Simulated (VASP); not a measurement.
**Core levels calculation of AlN**

- system: AlN (4 atoms in the cell)
- method: Kohn-Sham DFT of a periodic cell, PBEsol, VASP PAW PBE potentials, recommended, no spin polarisation (VASP 6.6.1)

The structure derives from an entry of the Crystallography Open Database.

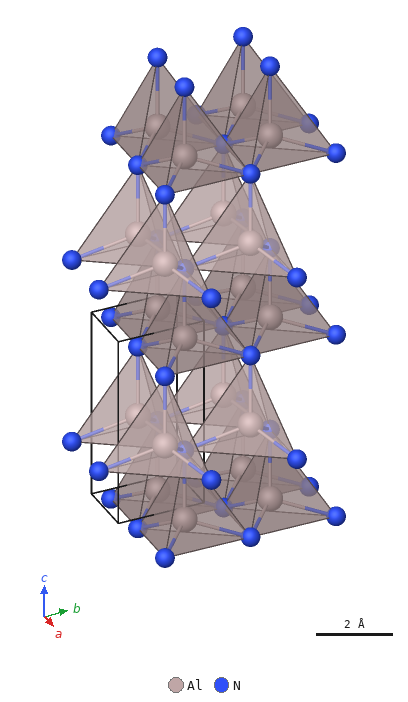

Fig. 1: The structure as given in the input (polyhedral view of the cell of the calculation, repeated 2 × 2 × 2, seen slightly off an axis; polyhedra are completed across the faces of the cell).

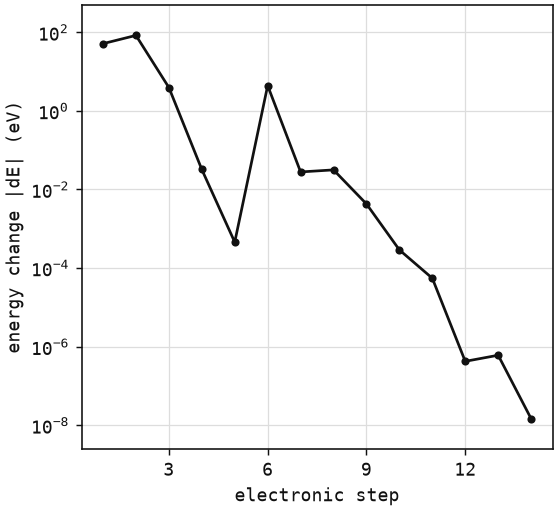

Fig. 2: Convergence of the self-consistent field: energy change |dE| against the electronic step. It takes 14 electronic steps. The density is held fixed in the first few steps, and dE rises again when its update begins.

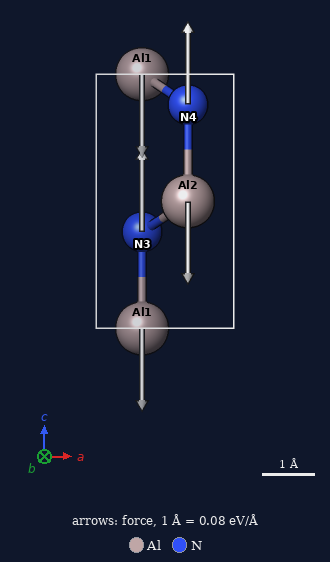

Fig. 3: Forces on the atoms as white arrows (ball-and-stick view of the cell of the calculation, along the b axis; atoms are numbered from 1 in the order of the input). The largest act on Al1, Al2 (0.13 eV/Å); N3, N4 (0.13 eV/Å). The geometry is not a stationary point of this energy.

The input that produced these results follows, with the program's output.

INCAR
```
ALGO = Normal
EDIFF = 1E-7
ENCUT = 520
GGA = PS
ICORELEVEL = 1
ISIF = 2
ISMEAR = -1
LASPH = T
LCHARG = F
LREAL = F
LWAVE = F
NELM = 60
PREC = Accurate
SIGMA = 0.02
```

KPOINTS
```
k-points
0
Gamma
  8 8 5
```

POSCAR
```
AlN
1.0
    3.1130000000      0.0000000000      0.0000000000
   -1.5565000000      2.6959370820      0.0000000000
    0.0000000000      0.0000000000      4.9810000000
Al N
2 2
Direct
    0.3333333333      0.6666666667      0.0000000000
    0.6666666667      0.3333333333      0.5000000000
    0.3333333333      0.6666666667      0.3800000000
    0.6666666667      0.3333333333      0.8800000000
```

Run as:
```bash
cat potpaw_PBE.64/Al/POTCAR potpaw_PBE.64/N/POTCAR > POTCAR
mpirun -np 1 vasp_std > vasp.out
```

OSZICAR
```
N       E                     dE             d eps       ncg     rms          rms(c)
DAV:   1     0.513311439424E+02    0.51331E+02   -0.75153E+03   720   0.119E+03
DAV:   2    -0.318030297794E+02   -0.83134E+02   -0.75612E+02  1068   0.226E+02
DAV:   3    -0.357302114837E+02   -0.39272E+01   -0.39095E+01   932   0.532E+01
DAV:   4    -0.357624266936E+02   -0.32215E-01   -0.32200E-01   868   0.556E+00
DAV:   5    -0.357628829279E+02   -0.45623E-03   -0.45621E-03   896   0.682E-01    0.117E+01
DAV:   6    -0.313743423826E+02    0.43885E+01   -0.15406E+01   868   0.298E+01    0.427E+00
DAV:   7    -0.313464605664E+02    0.27882E-01   -0.56782E-01   784   0.596E+00    0.284E+00
DAV:   8    -0.313149996987E+02    0.31461E-01   -0.76140E-02   824   0.285E+00    0.446E-01
DAV:   9    -0.313107223732E+02    0.42773E-02   -0.16908E-02   916   0.969E-01    0.237E-01
DAV:  10    -0.313110116729E+02   -0.28930E-03   -0.11528E-03   836   0.267E-01    0.141E-01
DAV:  11    -0.313109566828E+02    0.54990E-04   -0.13316E-04   828   0.940E-02    0.294E-02
DAV:  12    -0.313109562605E+02    0.42226E-06   -0.25555E-06   864   0.172E-02    0.559E-03
DAV:  13    -0.313109556564E+02    0.60409E-06   -0.35644E-06   848   0.144E-02    0.322E-03
DAV:  14    -0.313109556417E+02    0.14677E-07   -0.11725E-07   464   0.334E-03
   1 F= -.31310956E+02 E0= -.31310956E+02  d E =-.333283E-10
```

Parts of OUTCAR
```
EDIFF = 1E-7
   ENCUT = 520
   GGA = PS
   ISIF = 2
   ISMEAR = -1
   LASPH = T
   LREAL = F
   NELM = 60
   PREC = Accurate

 ion  position               nearest neighbor table
   1  0.333  0.667  0.000-   3 1.89   4 1.89   4 1.89   4 1.89   2 3.07   2 3.07   2 3.07   2 3.07
                             2 3.07   2 3.07
   2  0.667  0.333  0.500-   4 1.89   3 1.89   3 1.89   3 1.89   1 3.07   1 3.07   1 3.07   1 3.07
                             1 3.07   1 3.07
   3  0.333  0.667  0.380-   1 1.89   2 1.89   2 1.89   2 1.89
   4  0.667  0.333  0.880-   2 1.89   1 1.89   1 1.89   1 1.89

  LATTYP: Found a hexagonal cell.
 ALAT       =     3.1130000000
 C/A-ratio  =     1.6000642467

  Lattice vectors:

 A1 = (   3.1130000000,   0.0000000000,   0.0000000000)
 A2 = (  -1.5565000000,   2.6959370820,   0.0000000000)
 A3 = (   0.0000000000,   0.0000000000,   4.9810000000)

Analysis of symmetry for initial positions (statically):
=====================================================================
 Subroutine PRICEL returns:
 Original cell was already a primitive cell.

 Routine SETGRP: Setting up the symmetry group for a
 hexagonal supercell.

 Subroutine GETGRP returns: Found 12 space group operations
 (whereof  6 operations were pure point group operations)
 out of a pool of 24 trial point group operations.

The static configuration has the point symmetry C_3v.
 The point group associated with its full space group is C_6v.

Analysis of symmetry for dynamics (positions and initial velocities):
=====================================================================
 Subroutine PRICEL returns:
 Original cell was already a primitive cell.

 Routine SETGRP: Setting up the symmetry group for a
 hexagonal supercell.

 Subroutine GETGRP returns: Found 12 space group operations
 (whereof  6 operations were pure point group operations)
 out of a pool of 24 trial point group operations.

The dynamic configuration has the point symmetry C_3v.
 The point group associated with its full space group is C_6v.

 Subroutine INISYM returns: Found 12 space group operations
 (whereof  6 operations are pure point group operations),
 and found     1 'primitive' translations

----------------------------------------------------------------------------------------

                                     Primitive cell

  volume of cell :      41.8028

  direct lattice vectors                    reciprocal lattice vectors
     3.113000000  0.000000000  0.000000000     0.321233537  0.185464269  0.000000000
    -1.556500000  2.695937082  0.000000000     0.000000000  0.370928538  0.000000000
     0.000000000  0.000000000  4.981000000     0.000000000  0.000000000  0.200762899

  length of vectors
     3.113000000  3.113000000  4.981000000     0.370928538  0.370928538  0.200762899

  position of ions in fractional coordinates (direct lattice)
     0.333333333  0.666666667  0.000000000
     0.666666667  0.333333333  0.500000000
     0.333333333  0.666666667  0.380000000
     0.666666667  0.333333333  0.880000000

  ion indices of the primitive-cell ions
   primitive index   ion index
                 1           1
                 2           2
                 3           3
                 4           4

----------------------------------------------------------------------------------------

 KPOINTS: k-points

Automatic generation of k-mesh.
 Grid dimensions read from file:
 generate k-points for:    8    8    5

 Generating k-lattice:

  Cartesian coordinates                     Fractional coordinates (reciprocal lattice)
     0.040154192  0.023183034  0.000000000     0.125000000  0.000000000  0.000000000
     0.000000000  0.046366067  0.000000000     0.000000000  0.125000000  0.000000000
     0.000000000  0.000000000  0.040152580     0.000000000  0.000000000  0.200000000

  Length of vectors
     0.046366067  0.046366067  0.040152580

  Shift w.r.t. Gamma in fractional coordinates (k-lattice)
     0.000000000  0.000000000  0.000000000

 Subroutine IBZKPT returns following result:
 ===========================================

 Found     30 irreducible k-points:

 Following reciprocal coordinates:
            Coordinates               Weight
  0.000000  0.000000  0.000000      1.000000
  0.125000  0.000000  0.000000      6.000000
  0.250000  0.000000  0.000000      6.000000
  0.375000  0.000000  0.000000      6.000000
  0.500000  0.000000  0.000000      3.000000
  0.125000  0.125000  0.000000      6.000000
  0.250000  0.125000  0.000000     12.000000
  0.375000  0.125000  0.000000     12.000000
  0.250000  0.250000  0.000000      6.000000
  0.375000  0.250000  0.000000      6.000000
  0.000000  0.000000  0.200000      2.000000
  0.125000  0.000000  0.200000     12.000000
  0.250000  0.000000  0.200000     12.000000
  0.375000  0.000000  0.200000     12.000000
  0.500000  0.000000  0.200000      6.000000
  0.125000  0.125000  0.200000     12.000000
  0.250000  0.125000  0.200000     24.000000
  0.375000  0.125000  0.200000     24.000000
  0.250000  0.250000  0.200000     12.000000
  0.375000  0.250000  0.200000     12.000000
  0.000000  0.000000  0.400000      2.000000
  0.125000  0.000000  0.400000     12.000000
  0.250000  0.000000  0.400000     12.000000
  0.375000  0.000000  0.400000     12.000000
 [... further k-points ...]
   k-points           NKPTS =     30   k-points in BZ     NKDIM =     30   number of bands    NBANDS=     12
   number of dos      NEDOS =    301   number of ions     NIONS =      4
   total plane-waves  NPLWV =  23040
   dimension x,y,z NGX =    24 NGY =   24 NGZ =   40
   dimension x,y,z NGXF=    48 NGYF=   48 NGZF=   80
   ions per type =               2   2
   NGX,Y,Z   is equivalent  to a cutoff of  12.82, 12.82, 13.35 a.u.
   NGXF,Y,Z  is equivalent  to a cutoff of  25.63, 25.63, 26.70 a.u.
 SYSTEM =  unknown system
   PREC   = accura    normal or accurate (medium, high low for compatibility)
   ISTART =      0    job   : 0-new  1-cont  2-samecut
   ICHARG =      2    charge: 1-file 2-atom 10-const
   ISPIN  =      1    spin polarized calculation?
   LNONCOLLINEAR =      F non collinear calculations
   LSORBIT =      F    spin-orbit coupling
   LASPH  =      T    aspherical Exc in radial PAW
   ENCUT  =  520.0 eV  38.22 Ry    6.18 a.u.   5.79  5.79  9.26*2*pi/ulx,y,z
   NELM   =     60;   NELMIN=  2; NELMDL= -5     # of ELM steps
   EDIFF  = 0.1E-06   stopping-criterion for ELM
   LREAL  =      F    real-space projection
   EDIFFG = 0.1E-05   stopping-criterion for IOM
   NSW    =      0    number of steps for IOM
   IBRION =     -1    ionic relax: 0-MD 1-quasi-New 2-CG
   NFREE  =      0    steps in history (QN), initial steepest desc. (CG)
   ISIF   =      2    stress and relaxation
   ISYM   =      2    0-nonsym 1-usesym 2-fastsym
   POTIM  = 0.5000    time-step for ionic-motion
   TEBEG  =    0.0;   TEEND  =   0.0 temperature during run
   PSTRESS=    0.0 pullay stress
   NELECT =      16.0000    total number of electrons
   NUPDOWN=      -1.0000    fix difference up-down
   EMIN   =  10.00;   EMAX   =-10.00  energy-range for DOS
   EFERMI =   0.00;   METHOD = LEGACY
   ISMEAR =    -1;   SIGMA  =   0.02  broadening in eV -4-tet -1-fermi 0-gaus
   EFERMI_NEDOS =   21; number of points for ismear=-14 and -15
   IALGO  =     38    algorithm
   IMIX   =      4    mixing-type and parameters
     AMIX     =   0.40;   BMIX     =  1.00
     AMIX_MAG =   1.60;   BMIX_MAG =  1.00
  volume/ion in A,a.u.               =      10.45        70.52
  Fermi-wavevector in a.u.,A,eV,Ry     =   1.188629  2.246183 19.222843  1.412839
  Thomas-Fermi vector in A             =   2.324754
   LORBIT       =      0    0 simple, 1 ext, 2 COOP (PROOUT), +10 PAW based schemes
   GGA     = PS    functional components
   LHFCALC =     F    Hartree Fock is set to
   AEXX    =    0.0000 exact exchange contribution
   IVDW    =     0    specifies the selected vdW correction
   LEPSILON=     F    determine dielectric tensor
   LRPA    =     F    only Hartree local field effects (RPA)
 non-spin polarized calculation
  energy-cutoff  :      520.00
  volume of cell :       41.80
 maximum number of plane-waves:      1140
 NGX is ok and might be reduce to    24
   NGX = 11   NGY = 11   NGZ = 19

 number of electron      15.9999997 magnetization

 Free energy of the ion-electron system (eV)
  ---------------------------------------------------
  ext. energy  EPLUGINS =         0.00000000
  ---------------------------------------------------
  free energy    TOTEN  =       -31.31095564 eV

  energy without entropy =      -31.31095564  energy(sigma->0) =      -31.31095564

 the core state eigenenergies are
   1-  1s  -1497.0461  2s    -94.4503  2p    -55.8996
   2-  1s  -1497.0461  2s    -94.4503  2p    -55.8996
   3-  1s   -368.0156
   4-  1s   -368.0156

 E-fermi :   6.3928     XC(G=0): -11.1037     alpha+bet :-15.9006

 val. band max:        6.0294235765   @ k =   0.0000   0.0000   0.0000
 cond. band min:      10.1786177345   @ k =   0.0000   0.0000   0.0000
 fundamental gap:      4.1491941581
 Fermi energy:         6.3927712144

 k-point     1 :       0.0000    0.0000    0.0000
  band No.  band energies     occupation
      1      -9.1071      2.00000
      2      -6.9218      2.00000
      3      -0.0042      2.00000
      4       5.1944      2.00000
      5       5.1944      2.00000
      6       5.8493      2.00000
      7       5.8493      2.00000
      8       6.0294      2.00000
      9      10.1786      0.00000
     10      12.6059      0.00000
     11      16.5380      0.00000
     12      17.0873      0.00000

 k-point     2 :       0.1250    0.0000    0.0000
  band No.  band energies     occupation
      1      -8.9077      2.00000
      2      -6.8106      2.00000
      3       0.2328      2.00000
      4       4.3125      2.00000
      5       4.9479      2.00000
      6       5.0161      2.00000
      7       5.8124      2.00000
      8       5.9386      2.00000
      9      11.0163      0.00000
     10      13.3420      0.00000
     11      15.7002      0.00000
     12      16.0087      0.00000

 k-point     3 :       0.2500    0.0000    0.0000
  band No.  band energies     occupation
      1      -8.3505      2.00000
      2      -6.5485      2.00000
      3       0.9146      2.00000
      4       2.5714      2.00000
      5       3.5806      2.00000
      6       4.4778      2.00000
      7       5.5890      2.00000
      8       5.6471      2.00000
      9      12.1502      0.00000
     10      13.5368      0.00000
     11      14.0066      0.00000
     12      15.9874      0.00000

 k-point     4 :       0.3750    0.0000    0.0000
  band No.  band energies     occupation
      1      -7.5944      2.00000
      2      -6.3607      2.00000
      3       1.1141      2.00000
      4       1.9144      2.00000
      5       2.3693      2.00000
      6       4.0956      2.00000
      7       4.8771      2.00000
      8       5.4520      2.00000
      9      12.0006      0.00000
     10      12.2310      0.00000
     11      14.0159      0.00000
     12      16.2347      0.00000

 k-point     5 :       0.5000    0.0000    0.0000
  band No.  band energies     occupation
      1      -7.1122      2.00000
      2      -6.4064      2.00000
      3       0.5584      2.00000
      4       1.8661      2.00000
      5       2.6673      2.00000
      6       3.9534      2.00000
      7       4.2321      2.00000
      8       5.3694      2.00000
      9      11.7197      0.00000
     10      11.7207      0.00000
     11      14.1417      0.00000
     12      16.2284      0.00000

 [... the levels of 14 k-points are left out ...]

 k-point    20 :       0.3750    0.2500    0.2000
  band No.  band energies     occupation

------------------------ aborting loop because EDIFF is reached ----------------------------------------

  FORCE on cell =-STRESS in cart. coord.  units (eV):
  Direction    XX          YY          ZZ          XY          YZ          ZX
  --------------------------------------------------------------------------------------
  -------------------------------------------------------------------------------------
  Total       -0.0710151     -0.0710151      0.3197488      0.0000000      0.0000000      0.0000000
  in kB       -2.7217969     -2.7217969     12.2550214      0.0000000      0.0000000      0.0000000
  external PRESSURE =       2.2704759 kB  Pullay stress =       0.0000000 kB

 VOLUME and BASIS-vectors are now :
 -----------------------------------------------------------------------------
  energy-cutoff  :      520.00
  volume of cell :       41.80
      direct lattice vectors                 reciprocal lattice vectors
     3.113000000  0.000000000  0.000000000     0.321233537  0.185464269  0.000000000
    -1.556500000  2.695937082  0.000000000     0.000000000  0.370928538  0.000000000
     0.000000000  0.000000000  4.981000000     0.000000000  0.000000000  0.200762899

 POSITION                                       TOTAL-FORCE (eV/Angst)
 -----------------------------------------------------------------------------------
     -0.00000      1.79729      0.00000        -0.000000      0.000000     -0.132059
      1.55650      0.89865      2.49050         0.000000     -0.000000     -0.132059
     -0.00000      1.79729      1.89278         0.000000      0.000000      0.132059
      1.55650      0.89865      4.38328        -0.000000      0.000000      0.132059
 -----------------------------------------------------------------------------------
    total drift:                               -0.000000     -0.000000      0.000351

  FREE ENERGIE OF THE ION-ELECTRON SYSTEM (eV)
  ---------------------------------------------------
  free  energy   TOTEN  =       -31.3109556417 eV

  energy  without entropy=      -31.3109556417  energy(sigma->0) =      -31.31095564
```

CONTCAR
```
AlN
   1.00000000000000
     3.1130000000000000    0.0000000000000000    0.0000000000000000
    -1.5565000000000000    2.6959370819999999    0.0000000000000000
     0.0000000000000000    0.0000000000000000    4.9809999999999999
  Al              N
     2     2
Direct
     0.3333333332999970    0.6666666667000030    0.0000000000000000
     0.6666666667000030    0.3333333332999970    0.5000000000000000
     0.3333333332999970    0.6666666667000030    0.3800000000000026
     0.6666666667000030    0.3333333332999970    0.8800000000000026

  0.00000000E+00  0.00000000E+00  0.00000000E+00
  0.00000000E+00  0.00000000E+00  0.00000000E+00
  0.00000000E+00  0.00000000E+00  0.00000000E+00
  0.00000000E+00  0.00000000E+00  0.00000000E+00
```

Key numbers

- outcome: converged
- space group (tolerance 0.01 Å): P6₃mc (186)
- electrons treated: 16
- free energy: −31.3110 eV
- Fermi energy of the self-consistent step: 6.393 eV
- gap on the k-point mesh: 4.15 eV
- pressure: 0.23 GPa
- largest force (length of the vector): 0.132 eV/Å
- hardware: 1 thread of Intel Xeon (Granite Rapids), 64 GiB of memory available, shared host
- wall time: 5.7 s
- peak memory: 0.15 GiB
